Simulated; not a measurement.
# BaO: biaxial against axial strain

This session takes BaO and sets out to map the energy over biaxial and axial strain.

Computed with an electronic-structure code (DFT PBEsol, scalar-relativistic, plane waves, PAW, unless a step's input says otherwise).

### Step 1. Starting point

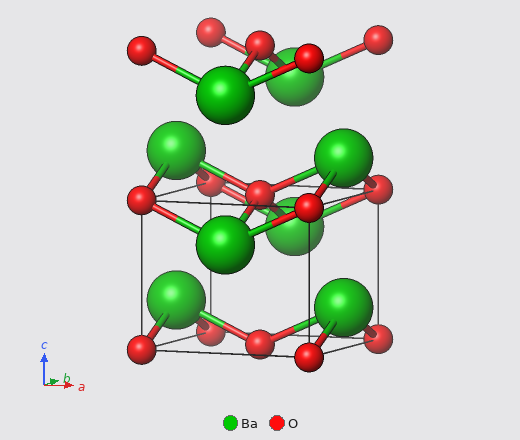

The starting structure, seen slightly off an axis (barium green, oxygen red). 1×1×2 cells are drawn. Atoms on the faces are drawn again on the opposite ones.

Coordinates:

```
Ba O
1.0
     4.75922    0.00000    0.00000
     0.00000    4.75922    0.00000
     0.00000    0.00000    3.95136
Ba O
2 2
Direct
  0.00000 0.50000 0.27246
  0.50000 0.00000 0.72754
  0.50000 0.50000 0.00000
  0.00000 0.00000 0.00000
```

Source of the structure: the Materials Project (structure only).

### Step 2. Probe: one point at the start

Contents of input.yaml:

```yaml
crystal:
  lattice:
    - [4.759217, 0.0, 0.0]
    - [0.0, 4.759217, 0.0]
    - [0.0, 0.0, 3.951357]
  atoms:
    - { symbol: Ba, position: [0.0, 0.5, 0.27246] }
    - { symbol: Ba, position: [0.5, 0.0, 0.72754] }
    - { symbol: O, position: [0.5, 0.5, 0.0] }
    - { symbol: O, position: [0.0, 0.0, 0.0] }
basis:
  ecutwfc: 420
kpoints:
  mp_grid: { grid: [4, 4, 4] }
hamiltonian:
  xc: pbesol
scf:
  occupations: { method: gaussian, width: 0.1 }
output:
  forces: true
  stress: true
  eigenvalues: true
```

Launch:

```console
> dft run input.yaml --threads 1 --pin off --max-ram 1228MiB --backend cpu --events-out ev --progress --plain --runs-dir out
```

Log, shortened:

```text
[...]
SCF converged after 6 iterations
Free energy (F): -12851.694157 eV
[...]
E sigma→0 (E₀):  -12851.694157 eV
Fermi energy:    9.026151 eV
[...]
--- Forces (eV/Å), atoms counted from 1 ---
  atom   1  Ba     0.00000000     0.00000000    -0.35835142
  atom   2  Ba     0.00000000     0.00000000     0.35835142
  atom   3  O      0.00000000     0.00000000     0.00000000
  atom   4  O      0.00000000     0.00000000    -0.00000000
[...]
--- Stress (GPa, compression-positive) ---
       -5.498363       0.000000       0.000000
        0.000000      -5.498363       0.000000
        0.000000       0.000000      -3.619798
  P = ⅓ Tr σ = -4.8722 GPa (-48.722 kbar)
--- Band table (eV; the first three rows and the last of 18) ---
  k-point 0: bands = ["-18.0675", "-17.7111", "-7.4087", "-7.2884", "-3.7503", "-3.7503", "-2.7980", "-2.6628", "-2.6628", "-2.6281", "6.2632", "7.0086", "7.1298", "7.1298", "7.5951", "7.5951", "10.3795", "11.5205", "11.6916", "12.0696"]
[...]
```

It took 2.4 s on 1 thread of an Arm CPU, shared host; peak memory 0.32 GiB.

No relaxation comes first: the listed cell is the starting point.

### Step 3. The undisturbed cell

input.yaml: that of step 2 with these lines changed.

```diff
@@ -13,3 +13,3 @@
 kpoints:
-  mp_grid: { grid: [4, 4, 4] }
+  mp_grid: { grid: [6, 6, 6] }
 hamiltonian:
@@ -17,3 +17,3 @@
 scf:
-  occupations: { method: gaussian, width: 0.1 }
+  occupations: { method: gaussian, width: 0.05 }
 output:
```

Launch:

```console
> dft run input.yaml --threads 1 --pin off --max-ram 1228MiB --backend cpu --events-out ev --progress --plain --runs-dir out
```

Log, shortened:

```text
Warning: RAYON_NUM_THREADS=1 ignored (pool sized by the plan → 1); use --threads N
[...]
Pseudopotentials: kind: paw
Pseudopotential: Ba, paw, valence charge 10, recommended cutoff 420 eV (normal), Ba.paw
Pseudopotential: O, paw, valence charge 6, recommended cutoff 420 eV (normal), O.paw
Functional definition: PBEsol
[...]
Crystal: 4 atoms, lattice volume = 89.499 Å³
Basis set: ecut = 420 eV, 1765 PW (Γ), exchange–correlation on 64×64×54 points (8 copies of the dense FFT grid, shifted against one another)
Bands: 20, of which v1, the nominal top of the filled ones, is band 16 counted from 1 (15 counted from 0)
Symmetry: 16 space group operations
Space group: P4/nmm (ITA 129), of the structure as read, at distance tolerance 4.5e-5 Å
k-points: 40 of 216
[...]
SCF iter   1: F=—  HF=-12851.723192 eV  |F-HF|=—  |Δ(HF+E_count)|=         —  Δρ=1.33e-2  dr2=1.61e-1  ethr=1.77e-3  ⟨swp⟩=6.6  Hψ=4640  notcnv=0
[...]
SCF iter   6: F=-12851.693844 eV  HF=-12851.693844 eV  |F-HF|=3.43e-9  |Δ(HF+E_count)|=   5.79e-8  Δρ=5.40e-6  dr2=3.07e-8  ethr=3.13e-10  ⟨swp⟩=6.5  Hψ=3923  notcnv=0
[...]
SCF converged after 6 iterations
Free energy (F): -12851.693844 eV
[...]
E sigma→0 (E₀):  -12851.693844 eV
Fermi energy:    9.028216 eV
[...]
--- Forces (eV/Å), atoms counted from 1 ---
  atom   1  Ba     0.00000000     0.00000000    -0.35904678
  atom   2  Ba     0.00000000     0.00000000     0.35904678
  atom   3  O      0.00000000     0.00000000     0.00000000
  atom   4  O      0.00000000     0.00000000     0.00000000
[...]
--- Stress (GPa, compression-positive) ---
       -5.495232       0.000000       0.000000
        0.000000      -5.495232       0.000000
        0.000000       0.000000      -3.607349
  P = ⅓ Tr σ = -4.8659 GPa (-48.659 kbar)
--- Band table (eV; the first three rows and the last of 40) ---
  k-point 0: bands = ["-18.0675", "-17.7112", "-7.4087", "-7.2884", "-3.7503", "-3.7503", "-2.7980", "-2.6628", "-2.6628", "-2.6282", "6.2632", "7.0087", "7.1297", "7.1297", "7.5950", "7.5950", "10.3794", "11.5204", "11.6916", "12.0696"]
[...]
```

Wall time 5 s (1 thread of an Arm CPU, shared host); peak memory 0.35 GiB.

Reference values: F = -12851.6938 eV; pressure -4.87 GPa; largest force 0.359 eV/Å; gap on the mesh 2.70 eV.

### Step 4. Next: biaxial against axial strain

The cell is strained by p along both x and y and by q along z, with fractional coordinates fixed.

### Step 5. Point p = -0.030, q = -0.030

input.yaml: that of step 3 with these lines changed.

```diff
@@ -2,5 +2,5 @@
   lattice:
-    - [4.759217, 0.0, 0.0]
-    - [0.0, 4.759217, 0.0]
-    - [0.0, 0.0, 3.951357]
+    - [4.61644049, 0.0, 0.0]
+    - [0.0, 4.61644049, 0.0]
+    - [0.0, 0.0, 3.83281629]
   atoms:
```

Launch:

```console
> dft run input.yaml --threads 1 --pin off --max-ram 1228MiB --backend cpu --events-out ev --progress --plain --runs-dir out
```

Log, shortened:

```text
Warning: RAYON_NUM_THREADS=1 ignored (pool sized by the plan → 1); use --threads N
[...]
[... 4 set-up lines as earlier in the session ...]
[...]
Crystal: 4 atoms, lattice volume = 81.683 Å³
Basis set: ecut = 420 eV, 1605 PW (Γ), exchange–correlation on 64×64×54 points (8 copies of the dense FFT grid, shifted against one another)
Bands: 20, of which v1, the nominal top of the filled ones, is band 16 counted from 1 (15 counted from 0)
[... 1 set-up line as earlier in the session ...]
Space group: P4/nmm (ITA 129), of the structure as read, at distance tolerance 4.3e-5 Å
k-points: 40 of 216
[...]
SCF iter   1: F=—  HF=-12851.833618 eV  |F-HF|=—  |Δ(HF+E_count)|=         —  Δρ=1.35e-2  dr2=1.44e-1  ethr=1.77e-3  ⟨swp⟩=6.8  Hψ=4713  notcnv=0
[...]
SCF iter   6: F=-12851.806337 eV  HF=-12851.806337 eV  |F-HF|=3.55e-8  |Δ(HF+E_count)|=   3.58e-7  Δρ=1.02e-5  dr2=8.49e-8  ethr=3.13e-10  ⟨swp⟩=6.8  Hψ=4114  notcnv=0
[...]
SCF converged after 6 iterations
Free energy (F): -12851.806337 eV
[...]
E sigma→0 (E₀):  -12851.806337 eV
Fermi energy:    10.276071 eV
[...]
--- Forces (eV/Å), atoms counted from 1 ---
  atom   1  Ba     0.00000000     0.00000000     0.31847570
  atom   2  Ba     0.00000000     0.00000000    -0.31847570
  atom   3  O      0.00000000     0.00000000    -0.00000000
  atom   4  O      0.00000000     0.00000000    -0.00000000
[...]
--- Stress (GPa, compression-positive) ---
        0.880850       0.000000       0.000000
        0.000000       0.880850       0.000000
        0.000000       0.000000       0.439028
  P = ⅓ Tr σ = 0.7336 GPa (7.336 kbar)
--- Band table (eV; the first three rows and the last of 40) ---
  k-point 0: bands = ["-16.8633", "-16.3407", "-6.5553", "-6.5003", "-2.7049", "-2.7049", "-1.4046", "-1.3078", "-1.3078", "-1.1772", "7.0158", "7.8564", "8.1657", "8.1657", "8.5797", "8.5797", "11.8778", "12.6127", "12.9830", "13.2901"]
[...]
```

Wall time 6 s (1 thread of an Arm CPU, shared host); peak memory 0.34 GiB.

### Step 6. At p = -0.030, q = 0.000

input.yaml: that of step 5 with these lines changed.

```diff
@@ -4,3 +4,3 @@
     - [0.0, 4.61644049, 0.0]
-    - [0.0, 0.0, 3.83281629]
+    - [0.0, 0.0, 3.951357]
   atoms:
```

Launch:

```console
> dft run input.yaml --threads 1 --pin off --max-ram 1228MiB --backend cpu --events-out ev --progress --plain --runs-dir out
```

Log, shortened:

```text
Warning: RAYON_NUM_THREADS=1 ignored (pool sized by the plan → 1); use --threads N
[...]
[... 4 set-up lines as earlier in the session ...]
[...]
Crystal: 4 atoms, lattice volume = 84.209 Å³
Basis set: ecut = 420 eV, 1677 PW (Γ), exchange–correlation on 64×64×54 points (8 copies of the dense FFT grid, shifted against one another)
Bands: 20, of which v1, the nominal top of the filled ones, is band 16 counted from 1 (15 counted from 0)
[... 1 set-up line as earlier in the session ...]
Space group: P4/nmm (ITA 129), of the structure as read, at distance tolerance 4.4e-5 Å
k-points: 40 of 216
[...]
SCF iter   1: F=—  HF=-12851.821939 eV  |F-HF|=—  |Δ(HF+E_count)|=         —  Δρ=1.33e-2  dr2=1.46e-1  ethr=1.77e-3  ⟨swp⟩=6.8  Hψ=4717  notcnv=0
[...]
SCF iter   6: F=-12851.794886 eV  HF=-12851.794886 eV  |F-HF|=2.52e-9  |Δ(HF+E_count)|=   4.65e-8  Δρ=5.59e-6  dr2=3.03e-8  ethr=3.13e-10  ⟨swp⟩=6.7  Hψ=3982  notcnv=0
[...]
SCF converged after 6 iterations
Free energy (F): -12851.794886 eV
[...]
E sigma→0 (E₀):  -12851.794886 eV
Fermi energy:    9.838232 eV
[...]
--- Forces (eV/Å), atoms counted from 1 ---
  atom   1  Ba     0.00000000     0.00000000     0.01650750
  atom   2  Ba     0.00000000     0.00000000    -0.01650750
  atom   3  O      0.00000000     0.00000000     0.00000000
  atom   4  O      0.00000000     0.00000000    -0.00000000
[...]
--- Stress (GPa, compression-positive) ---
       -0.350691       0.000000       0.000000
        0.000000      -0.350691       0.000000
        0.000000       0.000000      -1.857727
  P = ⅓ Tr σ = -0.8530 GPa (-8.530 kbar)
--- Band table (eV; the first three rows and the last of 40) ---
  k-point 0: bands = ["-17.2384", "-16.7607", "-6.8987", "-6.7826", "-3.0243", "-3.0243", "-1.8718", "-1.7312", "-1.7312", "-1.6678", "6.6696", "7.4638", "7.7259", "7.7259", "8.2383", "8.2383", "11.3474", "12.3855", "12.6169", "12.7359"]
[...]
```

Run time: 4.9 s. Hardware: 1 thread of an Arm CPU, shared host; peak memory 0.35 GiB.

### Step 7. Point p = -0.030, q = 0.030

input.yaml: that of step 6 with these lines changed.

```diff
@@ -4,3 +4,3 @@
     - [0.0, 4.61644049, 0.0]
-    - [0.0, 0.0, 3.951357]
+    - [0.0, 0.0, 4.06989771]
   atoms:
```

Launch:

```console
> dft run input.yaml --threads 1 --pin off --max-ram 1228MiB --backend cpu --events-out ev --progress --plain --runs-dir out
```

Log, shortened:

```text
Warning: RAYON_NUM_THREADS=1 ignored (pool sized by the plan → 1); use --threads N
[...]
[... 4 set-up lines as earlier in the session ...]
[...]
Crystal: 4 atoms, lattice volume = 86.736 Å³
Basis set: ecut = 420 eV, 1709 PW (Γ), exchange–correlation on 64×64×60 points (8 copies of the dense FFT grid, shifted against one another)
Bands: 20, of which v1, the nominal top of the filled ones, is band 16 counted from 1 (15 counted from 0)
[... 2 set-up lines as earlier in the session ...]
k-points: 40 of 216
[...]
SCF iter   1: F=—  HF=-12851.775848 eV  |F-HF|=—  |Δ(HF+E_count)|=         —  Δρ=1.31e-2  dr2=1.46e-1  ethr=1.77e-3  ⟨swp⟩=6.8  Hψ=4655  notcnv=0
[...]
SCF iter   6: F=-12851.749114 eV  HF=-12851.749114 eV  |F-HF|=5.03e-9  |Δ(HF+E_count)|=   4.69e-8  Δρ=6.89e-6  dr2=4.45e-8  ethr=3.13e-10  ⟨swp⟩=4.8  Hψ=4051  notcnv=0
[...]
SCF converged after 6 iterations
Free energy (F): -12851.749114 eV
[...]
E sigma→0 (E₀):  -12851.749114 eV
Fermi energy:    9.428453 eV
[...]
--- Forces (eV/Å), atoms counted from 1 ---
  atom   1  Ba     0.00000000     0.00000000    -0.29483908
  atom   2  Ba     0.00000000     0.00000000     0.29483908
  atom   3  O      0.00000000     0.00000000    -0.00000000
  atom   4  O      0.00000000     0.00000000    -0.00000000
[...]
--- Stress (GPa, compression-positive) ---
       -1.443163       0.000000       0.000000
        0.000000      -1.443163       0.000000
        0.000000       0.000000      -3.902184
  P = ⅓ Tr σ = -2.2628 GPa (-22.628 kbar)
--- Band table (eV; the first three rows and the last of 40) ---
  k-point 0: bands = ["-17.6026", "-17.1669", "-7.2147", "-7.0423", "-3.3343", "-3.3343", "-2.3049", "-2.1402", "-2.1402", "-2.1238", "6.3568", "7.1067", "7.3236", "7.3236", "7.9267", "7.9267", "10.8436", "12.1676", "12.2178", "12.2693"]
[...]
```

Run time: 4.8 s. Hardware: 1 thread of an Arm CPU, shared host; peak memory 0.35 GiB.

### Step 8. At p = 0.000, q = -0.030

input.yaml: that of step 7 with these lines changed.

```diff
@@ -2,5 +2,5 @@
   lattice:
-    - [4.61644049, 0.0, 0.0]
-    - [0.0, 4.61644049, 0.0]
-    - [0.0, 0.0, 4.06989771]
+    - [4.759217, 0.0, 0.0]
+    - [0.0, 4.759217, 0.0]
+    - [0.0, 0.0, 3.83281629]
   atoms:
```

Launch:

```console
> dft run input.yaml --threads 1 --pin off --max-ram 1228MiB --backend cpu --events-out ev --progress --plain --runs-dir out
```

Log, shortened:

```text
Warning: RAYON_NUM_THREADS=1 ignored (pool sized by the plan → 1); use --threads N
[...]
[... 4 set-up lines as earlier in the session ...]
[...]
Crystal: 4 atoms, lattice volume = 86.814 Å³
Basis set: ecut = 420 eV, 1653 PW (Γ), exchange–correlation on 64×64×54 points (8 copies of the dense FFT grid, shifted against one another)
Bands: 20, of which v1, the nominal top of the filled ones, is band 16 counted from 1 (15 counted from 0)
[... 2 set-up lines as earlier in the session ...]
k-points: 40 of 216
[...]
SCF iter   1: F=—  HF=-12851.767885 eV  |F-HF|=—  |Δ(HF+E_count)|=         —  Δρ=1.37e-2  dr2=1.64e-1  ethr=1.77e-3  ⟨swp⟩=6.5  Hψ=4659  notcnv=0
[...]
SCF iter   6: F=-12851.737578 eV  HF=-12851.737578 eV  |F-HF|=2.01e-9  |Δ(HF+E_count)|=   7.43e-8  Δρ=5.42e-6  dr2=2.96e-8  ethr=3.13e-10  ⟨swp⟩=6.5  Hψ=3941  notcnv=0
[...]
SCF converged after 6 iterations
Free energy (F): -12851.737578 eV
[...]
E sigma→0 (E₀):  -12851.737578 eV
Fermi energy:    9.437955 eV
[...]
--- Forces (eV/Å), atoms counted from 1 ---
  atom   1  Ba     0.00000000     0.00000000    -0.09452054
  atom   2  Ba     0.00000000     0.00000000     0.09452054
  atom   3  O      0.00000000     0.00000000     0.00000000
  atom   4  O      0.00000000     0.00000000     0.00000000
[...]
--- Stress (GPa, compression-positive) ---
       -4.882021       0.000000       0.000000
        0.000000      -4.882021       0.000000
        0.000000       0.000000      -1.551530
  P = ⅓ Tr σ = -3.7719 GPa (-37.719 kbar)
--- Band table (eV; the first three rows and the last of 40) ---
  k-point 0: bands = ["-17.7079", "-17.3188", "-7.0896", "-7.0149", "-3.4378", "-3.4378", "-2.3511", "-2.2635", "-2.2635", "-2.1639", "6.6054", "7.3891", "7.5354", "7.5354", "7.9154", "7.9154", "10.8703", "11.7374", "12.0228", "12.5966"]
[...]
```

It took 4.6 s on 1 thread of an Arm CPU, shared host; peak memory 0.35 GiB.

### Step 9. Point p = 0.000, q = 0.030

input.yaml: that of step 8 with these lines changed.

```diff
@@ -4,3 +4,3 @@
     - [0.0, 4.759217, 0.0]
-    - [0.0, 0.0, 3.83281629]
+    - [0.0, 0.0, 4.06989771]
   atoms:
```

Launch:

```console
> dft run input.yaml --threads 1 --pin off --max-ram 1228MiB --backend cpu --events-out ev --progress --plain --runs-dir out
```

Log, shortened:

```text
[...]
SCF converged after 6 iterations
Free energy (F): -12851.617945 eV
[...]
E sigma→0 (E₀):  -12851.617945 eV
Fermi energy:    8.645381 eV
[...]
--- Forces (eV/Å), atoms counted from 1 ---
  atom   1  Ba    -0.00000000     0.00000000    -0.63171969
  atom   2  Ba     0.00000000     0.00000000     0.63171969
  atom   3  O     -0.00000000     0.00000000    -0.00000000
  atom   4  O      0.00000000     0.00000000     0.00000000
[...]
--- Stress (GPa, compression-positive) ---
       -6.030446       0.000000       0.000000
        0.000000      -6.030446       0.000000
        0.000000       0.000000      -5.417094
  P = ⅓ Tr σ = -5.8260 GPa (-58.260 kbar)
--- Band table (eV; the first three rows and the last of 40) ---
  k-point 0: bands = ["-18.4172", "-18.0914", "-7.7030", "-7.5405", "-4.0539", "-4.0539", "-3.2118", "-3.0592", "-3.0491", "-3.0491", "5.9547", "6.6618", "6.7572", "6.7572", "7.3026", "7.3026", "9.9132", "11.3120", "11.3788", "11.5756"]
[...]
```

Wall time 5.1 s (1 thread of an Arm CPU, shared host); peak memory 0.35 GiB.

### Step 10. Point p = 0.030, q = -0.030

input.yaml: that of step 9 with these lines changed.

```diff
@@ -2,5 +2,5 @@
   lattice:
-    - [4.759217, 0.0, 0.0]
-    - [0.0, 4.759217, 0.0]
-    - [0.0, 0.0, 4.06989771]
+    - [4.90199351, 0.0, 0.0]
+    - [0.0, 4.90199351, 0.0]
+    - [0.0, 0.0, 3.83281629]
   atoms:
```

Launch:

```console
> dft run input.yaml --threads 1 --pin off --max-ram 1228MiB --backend cpu --events-out ev --progress --plain --runs-dir out
```

Log, shortened:

```text
[...]
SCF converged after 6 iterations
Free energy (F): -12851.501298 eV
[...]
E sigma→0 (E₀):  -12851.501298 eV
Fermi energy:    8.677985 eV
[...]
--- Forces (eV/Å), atoms counted from 1 ---
  atom   1  Ba     0.00000000     0.00000000    -0.38297908
  atom   2  Ba     0.00000000     0.00000000     0.38297908
  atom   3  O      0.00000000     0.00000000     0.00000000
  atom   4  O      0.00000000     0.00000000    -0.00000000
[...]
--- Stress (GPa, compression-positive) ---
       -9.205351       0.000000       0.000000
        0.000000      -9.205351       0.000000
        0.000000       0.000000      -2.604974
  P = ⅓ Tr σ = -7.0052 GPa (-70.052 kbar)
--- Band table (eV; the first three rows and the last of 40) ---
  k-point 0: bands = ["-18.5221", "-18.2328", "-7.5748", "-7.4906", "-4.1418", "-4.1418", "-3.2355", "-3.1603", "-3.1603", "-3.0844", "6.2299", "6.9500", "6.9500", "6.9574", "7.3077", "7.3077", "9.9484", "10.9389", "11.1252", "11.9383"]
[...]
```

Run time: 6.6 s. Hardware: 1 thread of an Arm CPU, shared host; peak memory 0.36 GiB.

### Step 11. At p = 0.030, q = 0.000

input.yaml: that of step 10 with these lines changed.

```diff
@@ -4,3 +4,3 @@
     - [0.0, 4.90199351, 0.0]
-    - [0.0, 0.0, 3.83281629]
+    - [0.0, 0.0, 3.951357]
   atoms:
```

Launch:

```console
> dft run input.yaml --threads 1 --pin off --max-ram 1228MiB --backend cpu --events-out ev --progress --plain --runs-dir out
```

Log, shortened:

```text
[...]
SCF converged after 6 iterations
Free energy (F): -12851.437818 eV
[...]
E sigma→0 (E₀):  -12851.437818 eV
Fermi energy:    8.293480 eV
[...]
--- Forces (eV/Å), atoms counted from 1 ---
  atom   1  Ba    -0.00000000     0.00000000    -0.61696897
  atom   2  Ba     0.00000000     0.00000000     0.61696897
  atom   3  O     -0.00000000     0.00000000    -0.00000000
  atom   4  O      0.00000000     0.00000000     0.00000000
[...]
--- Stress (GPa, compression-positive) ---
       -9.351874       0.000000       0.000000
        0.000000      -9.351874       0.000000
        0.000000       0.000000      -4.484122
  P = ⅓ Tr σ = -7.7293 GPa (-77.293 kbar)
--- Band table (eV; the first three rows and the last of 40) ---
  k-point 0: bands = ["-18.8653", "-18.5997", "-7.8737", "-7.7554", "-4.4462", "-4.4462", "-3.6625", "-3.5366", "-3.5366", "-3.5243", "5.8946", "6.5757", "6.5757", "6.5890", "7.0078", "7.0078", "9.4955", "10.7316", "10.8262", "11.4396"]
[...]
```

It took 6.3 s on 1 thread of an Arm CPU, shared host; peak memory 0.36 GiB.

### Step 12. Point p = 0.030, q = 0.030

input.yaml: that of step 11 with these lines changed.

```diff
@@ -4,3 +4,3 @@
     - [0.0, 4.90199351, 0.0]
-    - [0.0, 0.0, 3.951357]
+    - [0.0, 0.0, 4.06989771]
   atoms:
```

Launch:

```console
> dft run input.yaml --threads 1 --pin off --max-ram 1228MiB --backend cpu --events-out ev --progress --plain --runs-dir out
```

Log, shortened:

```text
[...]
SCF converged after 6 iterations
Free energy (F): -12851.343262 eV
[...]
E sigma→0 (E₀):  -12851.343262 eV
Fermi energy:    7.935050 eV
[...]
--- Forces (eV/Å), atoms counted from 1 ---
  atom   1  Ba     0.00000000     0.00000000    -0.85800484
  atom   2  Ba     0.00000000     0.00000000     0.85800484
  atom   3  O      0.00000000     0.00000000     0.00000000
  atom   4  O      0.00000000     0.00000000     0.00000000
[...]
--- Stress (GPa, compression-positive) ---
       -9.465628       0.000000       0.000000
        0.000000      -9.465628       0.000000
        0.000000       0.000000      -6.122140
  P = ⅓ Tr σ = -8.3511 GPa (-83.511 kbar)
--- Band table (eV; the first three rows and the last of 40) ---
  k-point 0: bands = ["-19.1993", "-18.9560", "-8.1498", "-7.9999", "-4.7422", "-4.7422", "-4.0575", "-3.9324", "-3.9009", "-3.9009", "5.5909", "6.2312", "6.2312", "6.2523", "6.7326", "6.7326", "9.0656", "10.5324", "10.5443", "10.9708"]
[...]
```

Run time: 6.8 s. Hardware: 1 thread of an Arm CPU, shared host; peak memory 0.36 GiB.

### Step 13. Point p = -0.030, q = -0.015

input.yaml: that of step 12 with these lines changed.

```diff
@@ -2,5 +2,5 @@
   lattice:
-    - [4.90199351, 0.0, 0.0]
-    - [0.0, 4.90199351, 0.0]
-    - [0.0, 0.0, 4.06989771]
+    - [4.61644049, 0.0, 0.0]
+    - [0.0, 4.61644049, 0.0]
+    - [0.0, 0.0, 3.892086645]
   atoms:
```

Launch:

```console
> dft run input.yaml --threads 1 --pin off --max-ram 1228MiB --backend cpu --events-out ev --progress --plain --runs-dir out
```

Log, shortened:

```text
[...]
SCF converged after 6 iterations
Free energy (F): -12851.805128 eV
[...]
E sigma→0 (E₀):  -12851.805128 eV
Fermi energy:    10.053477 eV
[...]
--- Forces (eV/Å), atoms counted from 1 ---
  atom   1  Ba    -0.00000000     0.00000000     0.16885856
  atom   2  Ba     0.00000000     0.00000000    -0.16885856
  atom   3  O     -0.00000000     0.00000000    -0.00000000
  atom   4  O      0.00000000     0.00000000     0.00000000
[...]
--- Stress (GPa, compression-positive) ---
        0.247135       0.000000       0.000000
        0.000000       0.247135       0.000000
        0.000000       0.000000      -0.743777
  P = ⅓ Tr σ = -0.0832 GPa (-0.832 kbar)
--- Band table (eV; the first three rows and the last of 40) ---
  k-point 0: bands = ["-17.0522", "-16.5524", "-6.7306", "-6.6444", "-2.8659", "-2.8659", "-1.6429", "-1.5213", "-1.5213", "-1.4272", "6.8383", "7.6563", "7.9413", "7.9413", "8.4051", "8.4051", "11.6091", "12.4979", "12.7975", "13.0082"]
[...]
```

It took 5.5 s on 1 thread of an Arm CPU, shared host; peak memory 0.35 GiB.

[end of part 1 of 2]
